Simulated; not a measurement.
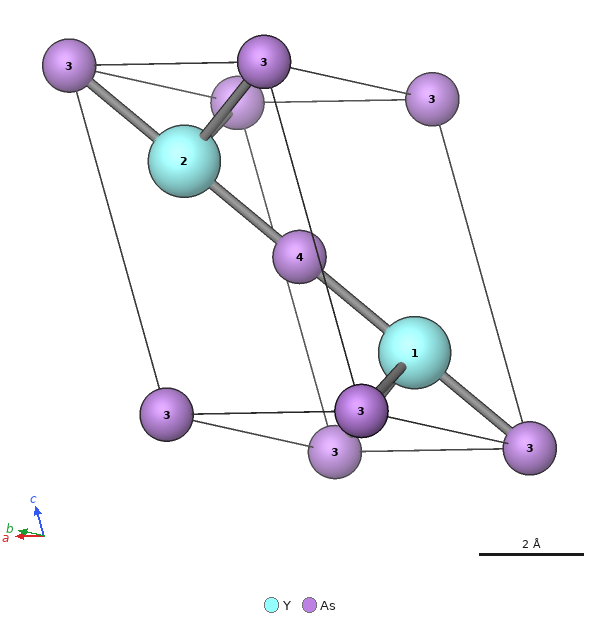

Figure 1. The input geometry (ball-and-stick view of the reduced cell, seen at an oblique angle; atoms are numbered from 1 in the order of the input). An atom can appear more than once, as a periodic image.

# YAs: molecular dynamics (part 1 of 2)

System: YAs (Fm-3m, 4 atoms in the cell).
Method: DFT, PBE, PAW with the program's default frozen-core files, scalar-relativistic, no spin polarisation.

The structure derives from an entry of the Crystallography Open Database. It belongs to a series of runs on one base structure; here: 20 steps of 3.0 fs from 500 K. Figures and captions count atoms from 1; the log counts them from 0 in places.

## Input file
```yaml
crystal:
  lattice:
    - [0.0, 5.81, 5.81]
    - [2.905, 0.0, 2.905]
    - [2.905, 2.905, 0.0]
  atoms:
    - { symbol: "Y", position: [0.25, 0.5, 0.5] }
    - { symbol: "Y", position: [0.75, 0.5, 0.5] }
    - { symbol: As, position: [0.0, 0.0, 0.0] }
    - { symbol: As, position: [0.5, 0.0, 0.0] }
kpoints:
  mp_grid: { grid: [3, 6, 6] }
scf:
  occupations: { method: fermi_dirac, width: 0.08 }
hamiltonian:
  xc: pbe
  pseudopotentials: { kind: paw }
output:
  forces: true
  stress: true
md:
  timestep: 3.0
  n_steps: 20
  ensemble: nve
  temperature: 500
  initial_velocities: maxwell_boltzmann
  seed: 679073
```

Run on 2 threads of Arm Neoverse V2, 112 GiB of memory available, shared host.

Command:
```bash
dft run input.yaml --threads 2 --pin off --max-ram 4096MiB --backend cpu --events-out ev --progress --plain --runs-dir out
```

## Output
```
Warning: md: disabling space-group detection — thermal motion breaks the input geometry's symmetry, so no spatial operation reduces the k-mesh or symmetrises the density; time reversal is kept, so that k and −k are solved as one point where they differ and the mesh holds both, and exact exchange and, on two spinor components, a DFT+U term hold to it where the run has them: on two components no moment then forms, and a state that bears one, which a typed moment (crystal.atoms[].spin; refused beside efield: under a hybrid functional) reaches, can lie lower, under hf by electronvolts; crystal.symmetry.detect: false (a key that needs symmetry detection or time reversal refuses this as the deck is read) with time_reversal: false beside it drops time reversal too
Warning: output.stress: scf.convergence.dr2_threshold = 4e-9 eV (the default of an md: trajectory) is looser than the 4e-10 eV advised for a printed stress (1e-10 eV for each atom of the cell: 4). What an SCF threshold leaves in a stress goes as its square root, and in the free energy as the threshold itself, and one threshold admits the most on a small cell: of the crystals measured, under no hybrid functional and no lock of the moments, on runs that ended without the residual-converged pass, on stresses that held no estimate of that error, the worst erred by over 100 MPa in a component at 1e-7 eV an atom and by under 5 at 1e-10. Set scf.convergence.dr2_threshold to 4e-10 eV or tighter. The threshold is an SCF's pass mark: one that does not reach it within its budget of iterations ends unconverged, or closes short of it on a stop that the run arms, and scf.convergence.dr2_threshold's page says what that costs each kind of run
Engine: dft, aarch64-unknown-linux-gnu
Pseudopotentials: kind: paw
Pseudopotential: Y, paw, valence charge 11, recommended cutoff 420 eV (normal), Y.paw
Pseudopotential: As, paw, valence charge 15, recommended cutoff 420 eV (normal), As.paw
Functional definition: PBE
  parameter kappa = 0.804
  parameter beta = 0.06672455060314922
  exchange = pbe_x(kappa = kappa, mu = beta*pi^2/3)
  correlation = pbe_c(beta = beta)
Crystal: 4 atoms, lattice volume = 98.061 Å³
Basis set: ecut = 420 eV, 1901 PW (Γ), exchange–correlation on 120×60×60 points (8 copies of the dense FFT grid, shifted against one another)
Bands: 32, of which v1, the nominal top of the filled ones, is band 26 counted from 1 (25 counted from 0)
Symmetry: 1 space group operations
k-points: 56 of 108 (time reversal used)
Non-local potential: Y, projectors of the file, l = 0: 3, l = 1: 2, l = 2: 2, l = 3: 1
Non-local potential: As, projectors of the file, l = 0: 2, l = 1: 2, l = 2: 3, l = 3: 1
PAW form: soft (Blöchl's): semilocal exchange-correlation on the pseudo side does not see the compensation charge
PAW one-centre angular grid: Y, 590 points (default); XC on 64 Gauss nodes
PAW one-centre angular grid: As, 590 points (default); XC on 64 Gauss nodes
Initial density: superposition of atomic densities (neutral atoms: chi_scale 0, normalization atom), corrected by the library's trained network
Initial wavefunctions: pseudopotential atomic-orbital guess
Functional: x = pbe(κ = 0.804, μ = 0.2195149727645171), c = pbe(β = 0.06672455060314922)
SCF iter   1: F=—  HF=-17415.886127 eV  |F-HF|=—  |Δ(HF+E_count)|=         —  Δρ=6.58e-4  dr2=5.18e-4  ethr=1.77e-3  ⟨swp⟩=5.9  Hψ=6703  notcnv=0
preconditioner: auto → Resta (q_TF=auto, 2.455 Å⁻¹)  ε∞=5.6  [insulator: Δε(μ)=0.256 eV  Ē_g=7.007 eV  σ=0.080 eV  W_gap=0.64  n_scr=28 (ndim 8)  ℏωp=15.0 eV  f_vac=0.000  D(μ)=0.57/eV (n_scr^D=2)  ε∞_Penn≈5.6]
SCF iter   2: F=—  HF=-17415.884880 eV  |F-HF|=—  |Δ(HF+E_count)|=   1.25e-3  Δρ=3.32e-4  dr2=8.29e-5  ethr=9.97e-7  ⟨swp⟩=2.8  Hψ=3846  notcnv=0
SCF iter   3: F=—  HF=-17415.884917 eV  |F-HF|=—  |Δ(HF+E_count)|=   3.66e-5  Δρ=1.22e-4  dr2=8.36e-6  ethr=1.59e-7  ⟨swp⟩=2.0  Hψ=3094  notcnv=0
SCF iter   4: F=—  HF=-17415.884924 eV  |F-HF|=—  |Δ(HF+E_count)|=   6.95e-6  Δρ=4.03e-5  dr2=9.32e-7  ethr=1.61e-8  ⟨swp⟩=2.0  Hψ=3094  notcnv=0
SCF iter   5: F=—  HF=-17415.884924 eV  |F-HF|=—  |Δ(HF+E_count)|=   3.07e-7  Δρ=1.16e-5  dr2=8.28e-8  ethr=1.79e-9  ⟨swp⟩=3.0  Hψ=2799  notcnv=0
SCF iter   6: F=-17415.884924 eV  HF=-17415.884924 eV  |F-HF|=3.90e-9  |Δ(HF+E_count)|=   1.18e-7  Δρ=2.35e-6  dr2=3.55e-9  ethr=7.69e-12  ⟨swp⟩=2.7  Hψ=6634  notcnv=0
SCF 1 converged in 6 iterations: F = -17415.884924 eV  dr2 = 3.55e-9
  greatest PAW one-centre occupation: 0.999 electrons in one spin orbital (limit 2), on the As atom at site 3 (counted from 0), in its partial waves of l = 2
md step     0: t =     0.00 fs  T =   500.0 K  F+E_penalty+E_count = -17415.88492431 eV  E_kin = 0.193890 eV  conserved = -17415.69103431 eV  P_inst = 0.9372 GPa  (6 SCF iters)
Initial density: handed on by an earlier stage of this run
Initial wavefunctions: those handed on with the density
iter 1 solved again at ethr=1.20e-6 eV; its pass at ethr=3.10e-3 eV (dr2=6.25e-4 eV) is discarded
SCF iter   1: F=—  HF=-17415.883430 eV  |F-HF|=—  |Δ(HF+E_count)|=         —  Δρ=8.54e-4  dr2=6.71e-4  ethr=1.20e-6  ⟨swp⟩=2.2  Hψ=10095  notcnv=0
preconditioner: auto → Resta (q_TF=auto, 2.455 Å⁻¹)  ε∞=5.6  [insulator: Δε(μ)=0.251 eV  Ē_g=6.998 eV  σ=0.080 eV  W_gap=0.63  n_scr=28 (ndim 8)  ℏωp=15.0 eV  f_vac=0.000  D(μ)=0.58/eV (n_scr^D=2)  ε∞_Penn≈5.6]
SCF iter   2: F=—  HF=-17415.883305 eV  |F-HF|=—  |Δ(HF+E_count)|=   1.25e-4  Δρ=4.68e-4  dr2=1.93e-4  ethr=1.20e-6  ⟨swp⟩=1.2  Hψ=1818  notcnv=0
SCF iter   3: F=—  HF=-17415.883260 eV  |F-HF|=—  |Δ(HF+E_count)|=   4.47e-5  Δρ=5.86e-5  dr2=5.06e-6  ethr=3.71e-7  ⟨swp⟩=2.0  Hψ=2298  notcnv=0
SCF iter   4: F=—  HF=-17415.883257 eV  |F-HF|=—  |Δ(HF+E_count)|=   2.57e-6  Δρ=2.26e-5  dr2=5.13e-7  ethr=9.72e-9  ⟨swp⟩=2.0  Hψ=3137  notcnv=0
SCF iter   5: F=—  HF=-17415.883257 eV  |F-HF|=—  |Δ(HF+E_count)|=   1.09e-7  Δρ=8.81e-6  dr2=7.02e-8  ethr=9.87e-10  ⟨swp⟩=2.0  Hψ=3135  notcnv=0
SCF iter   6: F=—  HF=-17415.883257 eV  |F-HF|=—  |Δ(HF+E_count)|=   1.96e-8  Δρ=2.54e-6  dr2=5.52e-9  ethr=1.35e-10  ⟨swp⟩=2.6  Hψ=2968  notcnv=0
SCF iter   7: F=-17415.883257 eV  HF=-17415.883257 eV  |F-HF|=1.09e-10  |Δ(HF+E_count)|=   4.01e-9  Δρ=4.90e-7  dr2=2.01e-10  ethr=7.69e-12  ⟨swp⟩=4.0  Hψ=5328  notcnv=0
SCF 2 converged in 7 iterations: F = -17415.883257 eV  dr2 = 2.01e-10
  greatest PAW one-centre occupation: 0.999 electrons in one spin orbital (limit 2), on the As atom at site 2 (counted from 0), in its partial waves of l = 2
md step     1: t =     3.00 fs  T =   495.7 K  F+E_penalty+E_count = -17415.88325726 eV  E_kin = 0.192229 eV  conserved = -17415.69102781 eV  P_inst = 0.9432 GPa  (7 SCF iters)
[... from here on the SCF iterations and repeated set-up lines of each step are left out, up to the last step ...]
SCF 3 converged in 7 iterations: F = -17415.878338 eV  dr2 = 1.98e-10
md step     2: t =     6.00 fs  T =   483.1 K  F+E_penalty+E_count = -17415.87833788 eV  E_kin = 0.187324 eV  conserved = -17415.69101423 eV  P_inst = 0.9606 GPa  (7 SCF iters)
SCF 4 converged in 7 iterations: F = -17415.870373 eV  dr2 = 2.27e-10
md step     3: t =     9.00 fs  T =   462.6 K  F+E_penalty+E_count = -17415.87037321 eV  E_kin = 0.179379 eV  conserved = -17415.69099435 eV  P_inst = 0.9888 GPa  (7 SCF iters)
SCF 5 converged in 7 iterations: F = -17415.859674 eV  dr2 = 2.06e-10
md step     4: t =    12.00 fs  T =   435.1 K  F+E_penalty+E_count = -17415.85967393 eV  E_kin = 0.168705 eV  conserved = -17415.69096899 eV  P_inst = 1.0266 GPa  (7 SCF iters)
SCF 6 converged in 3 iterations: F = -17415.846641 eV  dr2 = 1.18e-9
md step     5: t =    15.00 fs  T =   401.5 K  F+E_penalty+E_count = -17415.84664147 eV  E_kin = 0.155703 eV  conserved = -17415.69093892 eV  P_inst = 1.0725 GPa  (3 SCF iters)
SCF 7 converged in 3 iterations: F = -17415.831753 eV  dr2 = 5.93e-10
md step     6: t =    18.00 fs  T =   363.2 K  F+E_penalty+E_count = -17415.83175343 eV  E_kin = 0.140848 eV  conserved = -17415.69090520 eV  P_inst = 1.1248 GPa  (3 SCF iters)
SCF 8 converged in 2 iterations: F = -17415.815548 eV  dr2 = 3.16e-9
md step     7: t =    21.00 fs  T =   321.5 K  F+E_penalty+E_count = -17415.81554752 eV  E_kin = 0.124679 eV  conserved = -17415.69086894 eV  P_inst = 1.1816 GPa  (2 SCF iters)
SCF 9 converged in 3 iterations: F = -17415.798604 eV  dr2 = 6.13e-10
md step     8: t =    24.00 fs  T =   277.9 K  F+E_penalty+E_count = -17415.79860419 eV  E_kin = 0.107773 eV  conserved = -17415.69083125 eV  P_inst = 1.2410 GPa  (3 SCF iters)
SCF 10 converged in 2 iterations: F = -17415.781528 eV  dr2 = 1.37e-9
md step     9: t =    27.00 fs  T =   234.0 K  F+E_penalty+E_count = -17415.78152763 eV  E_kin = 0.090734 eV  conserved = -17415.69079341 eV  P_inst = 1.3008 GPa  (2 SCF iters)
SCF 11 converged in 7 iterations: F = -17415.764925 eV  dr2 = 2.49e-9
md step    10: t =    30.00 fs  T =   191.3 K  F+E_penalty+E_count = -17415.76492519 eV  E_kin = 0.074168 eV  conserved = -17415.69075670 eV  P_inst = 1.3593 GPa  (7 SCF iters)
SCF 12 converged in 3 iterations: F = -17415.749385 eV  dr2 = 2.27e-9
md step    11: t =    33.00 fs  T =   151.3 K  F+E_penalty+E_count = -17415.74938510 eV  E_kin = 0.058663 eV  conserved = -17415.69072256 eV  P_inst = 1.4146 GPa  (3 SCF iters)
SCF 13 converged in 3 iterations: F = -17415.735453 eV  dr2 = 7.29e-10
md step    12: t =    36.00 fs  T =   115.4 K  F+E_penalty+E_count = -17415.73545298 eV  E_kin = 0.044760 eV  conserved = -17415.69069252 eV  P_inst = 1.4648 GPa  (3 SCF iters)
SCF 14 converged in 3 iterations: F = -17415.723609 eV  dr2 = 8.89e-10
md step    13: t =    39.00 fs  T =    84.9 K  F+E_penalty+E_count = -17415.72360861 eV  E_kin = 0.032941 eV  conserved = -17415.69066790 eV  P_inst = 1.5085 GPa  (3 SCF iters)
SCF 15 converged in 2 iterations: F = -17415.714244 eV  dr2 = 3.98e-9
md step    14: t =    42.00 fs  T =    60.8 K  F+E_penalty+E_count = -17415.71424436 eV  E_kin = 0.023595 eV  conserved = -17415.69064984 eV  P_inst = 1.5443 GPa  (2 SCF iters)
SCF 16 converged in 3 iterations: F = -17415.707647 eV  dr2 = 1.71e-9
md step    15: t =    45.00 fs  T =    43.9 K  F+E_penalty+E_count = -17415.70764746 eV  E_kin = 0.017008 eV  conserved = -17415.69063918 eV  P_inst = 1.5713 GPa  (3 SCF iters)
SCF 17 converged in 2 iterations: F = -17415.703988 eV  dr2 = 1.95e-9
md step    16: t =    48.00 fs  T =    34.4 K  F+E_penalty+E_count = -17415.70398754 eV  E_kin = 0.013351 eV  conserved = -17415.69063633 eV  P_inst = 1.5888 GPa  (2 SCF iters)
SCF 18 converged in 3 iterations: F = -17415.703310 eV  dr2 = 5.44e-10
md step    17: t =    51.00 fs  T =    32.7 K  F+E_penalty+E_count = -17415.70331040 eV  E_kin = 0.012669 eV  conserved = -17415.69064126 eV  P_inst = 1.5967 GPa  (3 SCF iters)
SCF 19 converged in 2 iterations: F = -17415.705539 eV  dr2 = 1.11e-9
md step    18: t =    54.00 fs  T =    38.4 K  F+E_penalty+E_count = -17415.70553866 eV  E_kin = 0.014885 eV  conserved = -17415.69065344 eV  P_inst = 1.5949 GPa  (2 SCF iters)
SCF 20 converged in 2 iterations: F = -17415.710479 eV  dr2 = 2.94e-9
md step    19: t =    57.00 fs  T =    51.1 K  F+E_penalty+E_count = -17415.71047899 eV  E_kin = 0.019807 eV  conserved = -17415.69067199 eV  P_inst = 1.5841 GPa  (2 SCF iters)
iter 1 solved again at ethr=1.18e-7 eV; its pass at ethr=3.10e-3 eV (dr2=6.12e-5 eV) is discarded
SCF iter   1: F=—  HF=-17415.717857 eV  |F-HF|=—  |Δ(HF+E_count)|=         —  Δρ=3.01e-4  dr2=9.20e-5  ethr=1.18e-7  ⟨swp⟩=3.0  Hψ=8883  notcnv=0
preconditioner: auto → Kerker (q_TF=auto, 2.455 Å⁻¹)  [metal: Δε(μ)=0.166 eV  Ē_g=6.982 eV  σ=0.080 eV  W_gap=0.47  n_scr=28 (ndim 8)  ℏωp=15.0 eV  f_vac=0.000  D(μ)=0.36/eV (n_scr^D=0)]
SCF iter   2: F=—  HF=-17415.717845 eV  |F-HF|=—  |Δ(HF+E_count)|=   1.19e-5  Δρ=1.77e-4  dr2=3.84e-5  ethr=1.18e-7  ⟨swp⟩=1.0  Hψ=1792  notcnv=0
SCF iter   3: F=—  HF=-17415.717836 eV  |F-HF|=—  |Δ(HF+E_count)|=   8.97e-6  Δρ=2.76e-5  dr2=1.85e-6  ethr=7.38e-8  ⟨swp⟩=2.5  Hψ=2462  notcnv=0
SCF iter   4: F=—  HF=-17415.717836 eV  |F-HF|=—  |Δ(HF+E_count)|=   2.86e-7  Δρ=1.63e-5  dr2=4.35e-7  ethr=3.56e-9  ⟨swp⟩=2.0  Hψ=3133  notcnv=0
SCF iter   5: F=—  HF=-17415.717836 eV  |F-HF|=—  |Δ(HF+E_count)|=   7.32e-8  Δρ=5.32e-6  dr2=7.65e-8  ethr=8.37e-10  ⟨swp⟩=2.0  Hψ=3138  notcnv=0
SCF iter   6: F=—  HF=-17415.717836 eV  |F-HF|=—  |Δ(HF+E_count)|=   3.45e-9  Δρ=1.72e-6  dr2=1.61e-8  ethr=1.47e-10  ⟨swp⟩=2.0  Hψ=2124  notcnv=0
SCF iter   7: F=-17415.717836 eV  HF=-17415.717836 eV  |F-HF|=6.91e-10  |Δ(HF+E_count)|=   3.41e-9  Δρ=7.19e-7  dr2=1.17e-9  ethr=7.69e-12  ⟨swp⟩=4.0  Hψ=5683  notcnv=0
SCF 21 converged in 7 iterations: F = -17415.717836 eV  dr2 = 1.17e-9
md step    20: t =    60.00 fs  T =    70.0 K  F+E_penalty+E_count = -17415.71783566 eV  E_kin = 0.027140 eV  conserved = -17415.69069577 eV  P_inst = 1.5650 GPa  (7 SCF iters)
```

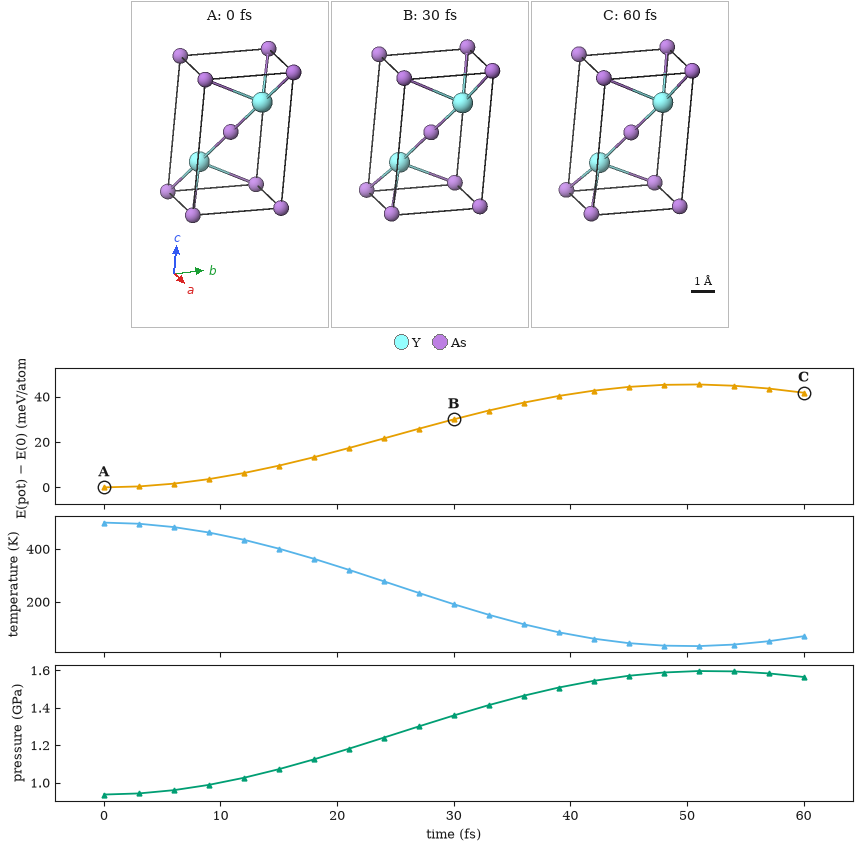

Figure 2. Frames of the molecular dynamics (ball-and-stick, reduced simulation cell, seen slightly off an axis) above the curves, on which the letters mark them. The trajectory kept here has 21 frames over 60 fs. The temperature starts at 500 K, ranges from 33 to 500 K and averages 79 K over the second half. The potential energy ends 41.8 meV/atom above its first value. The conserved quantity stays within 0.1 meV/atom. With the common drift removed, the root-mean-square displacement is 0.11 Å.

```
SCF converged after 7 iterations
Free energy (F): -17415.717836 eV
Harris-Foulkes:  -17415.717836 eV  (|F-HF|=6.91e-10)
Internal energy: -17415.709401 eV  (E = F + TS)
E sigma→0 (E₀):  -17415.713618 eV
Entropy (-TS):   -0.008434 eV (-2.109 meV/atom)
Fermi energy:    10.478696 eV
--- Per-component energies (eV) ---
  E_band       = -642.283849
  E_kinetic    = 820.337811
  E_local      = -4682.532288  (includes V_loc(G=0)·N_el)
  E_nonlocal   = -1242.469145
  E_hartree    = 2333.123625
  E_xc         = -508.675735
  E_vxc        = -561.506647  (∫ρ·V_xc dr)
  E_paw        = -9321.093274  (= ΣΔE_a)
  E_vpaw       = 357.638814  (= ΣTr[D̂ρ^β])
  E_aug_tail   = 0.000023  (compensation charges beyond the density's cutoff)
  E_ewald      = -4814.400417
  E_smearing   = -0.008434  (= −TS)
  E_closure    = -0.000000  (closes the sum)
  Σ components = -17415.717836   (vs F -17415.717836, Δ=0.00e0)
--- Forces (eV/Å), atoms counted from 1 ---
  atom   1  Y      0.13067310     0.12721088     0.25054470
  atom   2  Y     -0.91604259     0.63340235    -0.28440655
  atom   3  As     0.34212806    -0.75527141    -0.31239707
  atom   4  As     0.44324382    -0.00534301     0.34625967
  max |Σ_I F_I| component: 2.39e-6 eV/Å
--- Stress (GPa, compression-positive) ---
        1.678150       0.146730      -0.198654
        0.146730       1.702184       0.050577
       -0.198654       0.050577       1.196450
  P = ⅓ Tr σ = 1.5256 GPa (15.256 kbar)
--- MD trajectory: 20 steps, t = 0.0 → 60.0 fs ---
  final state: T = 70.0 K   F+E_penalty+E_count = -17415.71783566 eV   E_kin = 0.027140 eV
  conserved energy: peak-to-peak 3.980e-4 eV (9.950e-5 eV/atom) over 60.0 fs
```

Timing: the run behind this (4 atoms in its input) took 1.8 min of wall time on 2 threads of Arm Neoverse V2. The machine was shared, and the program was a development build.
